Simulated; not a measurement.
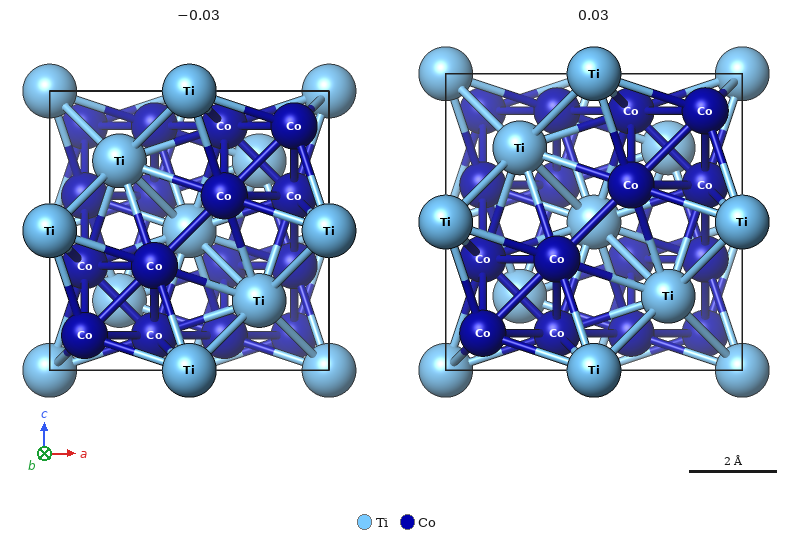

Solid TiCo₂ (set up in Fd-3m), under equal strain along all axes (cell held, atoms fixed by symmetry), with energies (extrapolated to zero smearing) counted from the relaxed crystal, which is the row at zero. The picture shows the first and the last member. A ball-and-stick model of the conventional cell (4 times the calculation's cell), seen along the b axis. Lengths and directions refer to the drawn axes.

Computed with an electronic-structure code: DFT r2SCAN, scalar-relativistic, plane waves, PAW. (plane-wave cutoff 500 eV; k-point mesh 10 × 10 × 10; occupations gaussian; smearing width 0.1 eV; collinear spin)

| strain | energy (meV/atom) | a (Å) |
| --- | --- | --- |
| −0.03 | 63.04 | 6.487 |
| −0.02 | 27.36 | 6.554 |
| −0.01 | ? | ? |
| 0.0 | 0.00 | 6.687 |
| 0.01 | 6.08 | 6.754 |
| 0.02 | 23.57 | 6.821 |
| 0.03 | 51.24 | 6.888 |

> Estimate the missing row from the others, and compare with the calculation.

A parabola through three neighbouring rows (−0.03, −0.02, 0.0) gives, with Lagrange weights, (−0.3333)(63.04) + (1.0000)(27.36) + (0.3333)(0.00) = 6.35 meV/atom. The calculation gives 6.64 meV/atom (a = 6.621 Å). The estimate is 0.29 meV/atom too low. From the first member to the last: Ti–Ti 2.809 → 2.983 Å, Co–Ti 2.689 → 2.856 Å, Co–Co 2.293 → 2.435 Å.

The whole series:

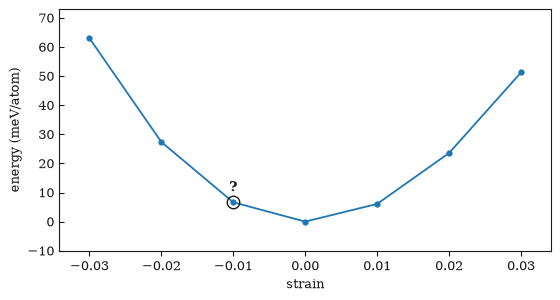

The cells carry a magnetic moment (4.2 to 5.1 μB per cell, summed over the sites, first to last member); only the order that this cell allows was tried.

Timing: 7 of the runs behind this (r2SCAN single point; inputs of 6 atoms) took 2.6 to 3 min of wall time each (median 2.7 min), on one thread of Arm Neoverse V1. Launch command: `dft run input.yaml --threads 1 --pin off --max-ram 2560MiB --backend cpu --events-out ev --progress --plain --runs-dir out`. The hosts were shared with other jobs. The program was a development build.
